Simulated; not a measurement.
## Single-point calculation of Zr15SbO32 (part 2 of 2)

Continued. System: Zr15SbO32 (defect cell, 48 atoms in the cell). Method: DFT PBE, scalar-relativistic, plane waves, PAW, spin-polarised; cutoff 420 eV, 2×2×2 k-mesh, Gaussian smearing of 0.05 eV, collinear spins. The structure derives from an entry of the Crystallography Open Database.

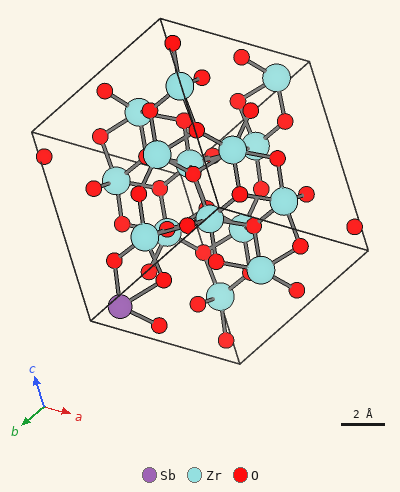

Figure 1. The structure (ball-and-stick view of the cell of the calculation, seen at an oblique angle).

Log, continued
```
  k-point 1 ↑: bands = ["-37.0016", "-36.9823", "-36.9814", "-36.9698", "-36.9644", "-36.9575", "-36.9512", "-36.9387", "-36.9354", "-36.9301", "-36.9287", "-36.9240", "-36.9163", "-36.8847", "-36.8655", "-17.5271", "-17.5081", "-17.4600", "-17.4516", "-17.4323", "-15.5801", "-15.5622", "-15.5470", "-15.5305", "-15.4955", "-15.4854", "-15.4831", "-15.4618", "-15.4550", "-15.4330", "-15.4043", "-15.3882", "-15.3720", "-15.3349", "-15.3260", "-15.2860", "-15.2475", "-15.2259", "-15.2103", "-15.1735",
      "-15.1423", "-15.1364", "-15.1196", "-15.0975", "-15.0788", "-15.0585", "-15.0544", "-15.0375", "-15.0316", "-15.0126", "-15.0003", "-14.9835", "-14.9779", "-14.9658", "-14.9628", "-14.9506", "-14.9474", "-14.9354", "-14.9295", "-14.9251", "-14.9165", "-14.9017", "-14.8928", "-14.8345", "-14.8215", "-7.1584", "-6.8454", "-6.4648", "-6.3423", "-6.2827", "-6.1891", "-6.1312", "-6.0977", "-6.0531", "-6.0178", "-5.9924", "-5.9846", "-5.9671", "-5.9411", "-5.9323",
      "-5.8796", "-5.8481", "-5.6367", "-5.5927", "-5.3533", "-5.3406", "-5.3254", "-5.3041", "-5.2788", "-5.2486", "-5.2300", "-5.2089", "-5.2063", "-5.1897", "-5.1824", "-5.1333", "-5.1238", "2.5777", "5.3845", "5.5358", "5.6021", "5.8304", "5.8872", "5.9862", "6.0003", "6.0575", "6.0955", "6.1126", "6.1335", "6.2028", "6.2611", "6.3408", "6.4065", "6.4989", "6.5456", "6.5503", "6.6481", "6.6898", "6.6983", "6.7663",
      "6.8663", "6.9089", "6.9303", "6.9729", "7.0498", "7.1277", "7.1620", "7.2041", "7.2205", "7.2760", "7.3398", "7.3868", "7.4871", "7.5174", "7.5628", "7.5886", "7.6555", "7.7048", "7.7794", "7.8662", "7.8962", "7.9811", "8.0141", "8.1597", "8.2291", "8.2811", "8.3587", "8.3751", "8.4170", "8.4404", "8.4552", "8.4963", "8.5184", "8.5542", "8.5784", "8.5831", "8.6250", "8.6491", "8.7560", "8.8378",
      "8.9107", "8.9133", "8.9423", "8.9923", "9.0398", "9.0476", "9.1168", "9.1551", "9.1906", "9.2465", "9.2658", "9.2928", "9.3192", "9.3680", "9.3854", "9.4617", "9.5068", "9.5327", "9.5698", "9.5724", "9.6089", "9.6150", "9.6556", "9.7936", "9.8343", "9.8718", "9.9083", "9.9120", "9.9375", "9.9748", "10.0135", "10.3148", "10.3440", "12.3857", "14.6185", "14.6926", "14.6952", "14.7346", "14.7990", "14.8155",
      "14.8808", "14.9810", "15.1177", "15.1883", "15.2331", "15.2546", "15.2793", "15.3901", "15.4333", "15.5189", "15.6260", "15.6898"]
  k-point 2 ↑: bands = ["-36.9992", "-36.9842", "-36.9766", "-36.9721", "-36.9666", "-36.9614", "-36.9498", "-36.9398", "-36.9358", "-36.9298", "-36.9276", "-36.9233", "-36.9158", "-36.8847", "-36.8651", "-17.5271", "-17.5080", "-17.4600", "-17.4516", "-17.4323", "-15.5604", "-15.5551", "-15.5484", "-15.5349", "-15.5068", "-15.5005", "-15.4894", "-15.4702", "-15.4442", "-15.4376", "-15.4164", "-15.4030", "-15.3649", "-15.3411", "-15.3147", "-15.2764", "-15.2356", "-15.2303", "-15.2027", "-15.1861",
      "-15.1389", "-15.1237", "-15.1038", "-15.0959", "-15.0856", "-15.0757", "-15.0400", "-15.0286", "-15.0201", "-15.0121", "-15.0038", "-14.9884", "-14.9739", "-14.9647", "-14.9621", "-14.9489", "-14.9415", "-14.9393", "-14.9295", "-14.9163", "-14.9016", "-14.8959", "-14.8849", "-14.8748", "-14.8488", "-7.1132", "-6.7352", "-6.5450", "-6.4833", "-6.4029", "-6.1985", "-6.1180", "-6.0506", "-6.0437", "-6.0292", "-5.9958", "-5.9770", "-5.9484", "-5.9055", "-5.8715",
      "-5.8462", "-5.7628", "-5.6669", "-5.5748", "-5.4144", "-5.3942", "-5.3552", "-5.3500", "-5.3279", "-5.2803", "-5.2601", "-5.2256", "-5.1872", "-5.1447", "-5.1238", "-5.0922", "-5.0555", "2.5844", "5.4343", "5.5026", "5.6885", "5.9502", "5.9744", "6.0211", "6.0373", "6.0694", "6.0993", "6.1359", "6.1833", "6.2073", "6.2517", "6.2783", "6.3585", "6.4080", "6.4609", "6.5009", "6.5424", "6.5994", "6.6945", "6.7600",
      "6.7918", "6.8101", "6.8654", "6.9416", "7.0077", "7.0406", "7.1048", "7.2131", "7.2190", "7.2528", "7.3202", "7.3475", "7.4077", "7.5365", "7.6118", "7.7475", "7.7706", "7.8436", "7.9389", "7.9548", "7.9872", "8.0214", "8.0766", "8.1117", "8.1300", "8.1962", "8.2493", "8.2864", "8.4440", "8.4681", "8.4777", "8.4872", "8.5456", "8.5817", "8.6031", "8.6767", "8.7132", "8.7318", "8.8015", "8.8213",
      "8.8468", "8.8955", "8.9195", "8.9648", "9.0563", "9.0670", "9.0888", "9.1336", "9.1587", "9.1778", "9.1965", "9.2321", "9.2608", "9.3402", "9.4009", "9.4155", "9.4524", "9.4927", "9.5252", "9.6170", "9.6642", "9.6821", "9.7448", "9.7686", "9.8219", "9.8586", "9.9150", "10.0232", "10.0464", "10.1269", "10.1588", "10.1691", "10.1963", "12.3856", "14.3639", "14.4714", "14.7724", "14.8182", "14.8950", "14.9326",
      "14.9512", "14.9985", "15.0413", "15.1074", "15.2233", "15.2879", "15.3724", "15.4391", "15.4485", "15.5383", "15.5608", "15.5830"]
  k-point 7 ↓: bands = ["-36.9926", "-36.9805", "-36.9717", "-36.9667", "-36.9653", "-36.9597", "-36.9482", "-36.9372", "-36.9329", "-36.9254", "-36.9227", "-36.9198", "-36.9081", "-36.8818", "-36.8608", "-17.4318", "-17.4062", "-17.3531", "-17.3458", "-17.3199", "-15.5951", "-15.5906", "-15.5516", "-15.5450", "-15.5283", "-15.4631", "-15.4560", "-15.4435", "-15.4183", "-15.4010", "-15.3779", "-15.3741", "-15.3251", "-15.3166", "-15.3087", "-15.2821", "-15.2665", "-15.2400", "-15.2285", "-15.1732",
      "-15.1685", "-15.1516", "-15.0847", "-15.0761", "-15.0564", "-15.0434", "-15.0335", "-15.0239", "-15.0115", "-15.0019", "-14.9960", "-14.9852", "-14.9830", "-14.9739", "-14.9688", "-14.9477", "-14.9448", "-14.9356", "-14.9301", "-14.9025", "-14.8980", "-14.8867", "-14.8727", "-14.8684", "-14.8570", "-6.8936", "-6.5849", "-6.4236", "-6.4104", "-6.3629", "-6.3532", "-6.2622", "-6.1603", "-6.1324", "-6.0487", "-5.9741", "-5.9192", "-5.8979", "-5.8792", "-5.8591",
      "-5.8168", "-5.7251", "-5.5463", "-5.4761", "-5.4277", "-5.3733", "-5.3627", "-5.2989", "-5.2572", "-5.2329", "-5.1994", "-5.1960", "-5.1750", "-5.1451", "-5.1135", "-5.0571", "-5.0166", "2.7822", "5.5060", "5.5933", "5.6378", "5.6784", "5.8887", "5.9838", "6.0029", "6.1513", "6.1834", "6.2672", "6.2997", "6.3458", "6.3788", "6.4403", "6.4656", "6.5034", "6.5498", "6.6106", "6.6681", "6.7155", "6.7631", "6.7938",
      "6.8302", "6.8732", "6.9050", "6.9872", "7.0532", "7.0710", "7.1356", "7.1842", "7.2329", "7.3090", "7.3169", "7.3850", "7.4903", "7.5288", "7.5758", "7.6604", "7.6816", "7.7153", "7.7759", "7.8174", "7.9124", "7.9445", "8.0011", "8.0589", "8.0975", "8.1115", "8.1671", "8.2787", "8.3249", "8.3706", "8.4179", "8.4330", "8.5273", "8.5368", "8.6061", "8.6645", "8.7015", "8.7861", "8.8662", "8.8815",
      "8.9298", "8.9417", "8.9521", "8.9924", "9.0760", "9.1070", "9.1913", "9.2318", "9.2508", "9.3080", "9.3243", "9.3912", "9.4217", "9.4370", "9.4603", "9.4990", "9.5176", "9.5757", "9.6599", "9.6653", "9.7056", "9.7237", "9.7420", "9.8162", "9.8342", "9.8728", "9.9121", "9.9993", "10.0462", "10.0768", "10.1154", "10.1290", "10.4151", "12.6428", "14.2819", "14.6647", "14.7112", "14.8012", "14.8950", "15.0423",
      "15.0701", "15.0999", "15.1235", "15.1631", "15.2103", "15.2646", "15.2992", "15.4155", "15.4760", "15.5146", "15.6210", "15.6352"]
--- Löwdin populations: 48 sites ---
  site symbol       q [e]    m [muB]
     0     Sb     13.1937     0.3575
     1     Zr     10.5649     0.0021
     2     Zr     10.5655     0.0017
     3     Zr     10.5646     0.0011
     4     Zr     10.5679     0.0166
     5     Zr     10.5610     0.0064
     6     Zr     10.5650     0.0059
     7     Zr     10.5620     0.0112
     8     Zr     10.5663     0.0167
     9     Zr     10.5681     0.0077
    10     Zr     10.5636     0.0003
    11     Zr     10.5732     0.0046
    12     Zr     10.5674     0.0044
    13     Zr     10.5661     0.0136
    14     Zr     10.5677     0.0089
    15     Zr     10.5714     0.0103
    16      O      6.7119     0.1001
    17      O      6.6896     0.0020
    18      O      6.6851     0.0012
    19      O      6.6902     0.0000
    20      O      6.7241     0.0664
    21      O      6.6859     0.0038
    22      O      6.6941     0.0037
    23      O      6.6916     0.0007
    24      O      6.6891     0.0055
    25      O      6.7027     0.0397
    26      O      6.6932     0.0003
    27      O      6.6872     0.0053
    28      O      6.7154     0.0496
    29      O      6.6902     0.0044
    30      O      6.6896     0.0056
    31      O      6.6859     0.0094
    32      O      6.7219     0.0750
    33      O      6.6447     0.0019
    34      O      6.6463     0.0019
    35      O      6.6423     0.0011
    36      O      6.6452     0.0012
    37      O      6.6418     0.0011
    38      O      6.7200     0.0658
    39      O      6.6450     0.0011
    40      O      6.6454     0.0091
    41      O      6.6434     0.0136
    42      O      6.6454     0.0007
    43      O      6.6455     0.0033
    44      O      6.6424     0.0008
    45      O      6.7129     0.0422
    46      O      6.6450     0.0045
    47      O      6.6395     0.0016
  spilling = 0.004287 (of n_electrons = 387.000000)
--- Band densities, each state counted as filled ---
  window                                       electrons  max residual (eV)  cut levels
  e_range: [-0.69, -0.08]            1.000000 + 0.000000             2.5e-6           0
  e_range: [0.08, 0.69]              0.000000 + 1.000000             2.3e-6           0
  e_range: [-0.25, 0.26]             1.000000 + 1.000000             2.5e-6           0
```

The run was set up as follows.

The input
```yaml
crystal:
  lattice:
    - [4.300938, -5.2023, 5.255159]
    - [-4.300938, -5.2023, -5.255159]
    - [5.996462, 5.2023, -5.255159]
  atoms:
    - { symbol: Sb, position: [0.1112439437, 0.8846163607, 0.0323431294], spin: 0.13 }
    - { symbol: Zr, position: [0.1175447107, 0.374599893, 0.5317679133] }
    - { symbol: Zr, position: [0.6161957776, 0.374161662, 0.0340340596] }
    - { symbol: Zr, position: [0.6171423342, 0.8744305555, 0.5340895657] }
    - { symbol: Zr, position: [0.5900572184, 0.5840594769, 0.7165894354], spin: 0.01 }
    - { symbol: Zr, position: [0.5910094451, 0.0827171855, 0.2167367901] }
    - { symbol: Zr, position: [0.0919567129, 0.0849534412, 0.7138292958] }
    - { symbol: Zr, position: [0.0903780227, 0.5840706188, 0.2146450958] }
    - { symbol: Zr, position: [0.3849789169, 0.1271962145, 0.4683347749], spin: 0.01 }
    - { symbol: Zr, position: [0.3817487845, 0.624495105, 0.9659358916] }
    - { symbol: Zr, position: [0.8825252068, 0.6250005299, 0.4658659942] }
    - { symbol: Zr, position: [0.8780739594, 0.1304230756, 0.9644968165] }
    - { symbol: Zr, position: [0.9122310317, 0.4171363442, 0.7836163776] }
    - { symbol: Zr, position: [0.9085951053, 0.9150063113, 0.2852533393] }
    - { symbol: Zr, position: [0.4081569575, 0.9148634801, 0.7832252378] }
    - { symbol: Zr, position: [0.4095173806, 0.4184151452, 0.2843452748] }
    - { symbol: O, position: [0.3499504664, 0.8795462439, 0.9836491206], spin: 0.1 }
    - { symbol: O, position: [0.3461206222, 0.3820276236, 0.4851558062] }
    - { symbol: O, position: [0.843163628, 0.3811668997, 0.9835831698] }
    - { symbol: O, position: [0.8450152783, 0.8817177236, 0.4839347401] }
    - { symbol: O, position: [0.1469228775, 0.8616113739, 0.269669134], spin: 0.07 }
    - { symbol: O, position: [0.1472524868, 0.3593483268, 0.7621387163] }
    - { symbol: O, position: [0.6476574107, 0.3607512909, 0.2664872323] }
    - { symbol: O, position: [0.6467008815, 0.8614957854, 0.7661501939] }
    - { symbol: O, position: [0.1555793, 0.1188280222, 0.51563844] }
    - { symbol: O, position: [0.1559535843, 0.6050423193, 0.0148902158], spin: 0.04 }
    - { symbol: O, position: [0.6553461476, 0.6196613817, 0.5163179198] }
    - { symbol: O, position: [0.6542793597, 0.1193109141, 0.0159130321] }
    - { symbol: O, position: [0.3552776451, 0.1423473242, 0.2358806178], spin: 0.05 }
    - { symbol: O, position: [0.3525548113, 0.6383285045, 0.7328371193] }
    - { symbol: O, position: [0.8514447074, 0.6381444698, 0.2334854656], spin: 0.01 }
    - { symbol: O, position: [0.8534467534, 0.140654559, 0.7343528446], spin: 0.01 }
    - { symbol: O, position: [0.867526055, 0.6598086236, 0.8670047266], spin: 0.08 }
    - { symbol: O, position: [0.867513453, 0.160457655, 0.3641554949] }
    - { symbol: O, position: [0.3653211711, 0.1600243035, 0.8663636055] }
    - { symbol: O, position: [0.3670372121, 0.6621212198, 0.3661313758] }
    - { symbol: O, position: [0.5446940786, 0.5004986339, 0.8840693948] }
    - { symbol: O, position: [0.5470379191, 0.0033239645, 0.3863561284] }
    - { symbol: O, position: [0.0379080183, 0.0020765586, 0.879270886], spin: 0.07 }
    - { symbol: O, position: [0.0456649607, 0.5020876403, 0.3839265223] }
    - { symbol: O, position: [0.6345372368, 0.3413558742, 0.6366717022], spin: 0.01 }
    - { symbol: O, position: [0.6335026332, 0.8378021246, 0.1362591552], spin: 0.01 }
    - { symbol: O, position: [0.1330275762, 0.8390744294, 0.6340684726] }
    - { symbol: O, position: [0.1316506353, 0.336640204, 0.136719768] }
    - { symbol: O, position: [0.9547057444, 0.4983318293, 0.614509989] }
    - { symbol: O, position: [0.9517459114, 0.998551528, 0.1137390308], spin: 0.04 }
    - { symbol: O, position: [0.4565735257, 1.0008791226, 0.6175720946] }
    - { symbol: O, position: [0.4546373929, 0.4978707217, 0.1157856323] }
magnetization:
  spin_polarized: true
basis:
  ecutwfc: 420
  fft_grid_basis: typed
kpoints:
  mp_grid: { grid: [2, 2, 2] }
hamiltonian:
  xc: pbe
  pseudopotentials: { kind: paw }
scf:
  occupations: { method: gaussian, width: 0.05 }
  n_extra_bands: 18
output:
  forces: true
  stress: false
  eigenvalues: true
  bader: false
  write_density: false
  volumetric_format: npy
  populations: true
  band_densities:
    - { e_range: [-0.69, -0.08] }
    - { e_range: [0.08, 0.69] }
    - { e_range: [-0.25, 0.26] }
  dos:
    e_range: [-30, 8]
    de: 0.02
    method: { smearing: { sigma: 0.03, scheme: gaussian } }
    projected: { site_lists: { O: [O], Sb: [Sb], Zr: [Zr] } }
checkpoint:
  read: start.run
  write: ck
  compress: false
  write_wavefunctions: false
  write_every: 100000
```

Run as:
```bash
dft run input.yaml --threads 4 --pin off --max-ram 10240MiB --backend cpu --events-out ev --progress --plain --runs-dir out
```

Key numbers

- outcome: converged
- electrons treated: 387
- free energy: −87477.4456 eV
- Fermi energy: 12.504 eV
- gap on the k-point mesh: 0.17 eV
- net moment of the cell: 1.00 μB
- integrated absolute moment: 1.05 μB
- largest force (length of the vector): 0.030 eV/Å
- hardware: 4 threads of Arm Neoverse N1, 98 GiB of memory available, shared host
- wall time: 5.9 min (CPU time 23 min)
- peak memory: 3.6 GiB

Notes

Notes on the run: the state was not tested for a lower one.
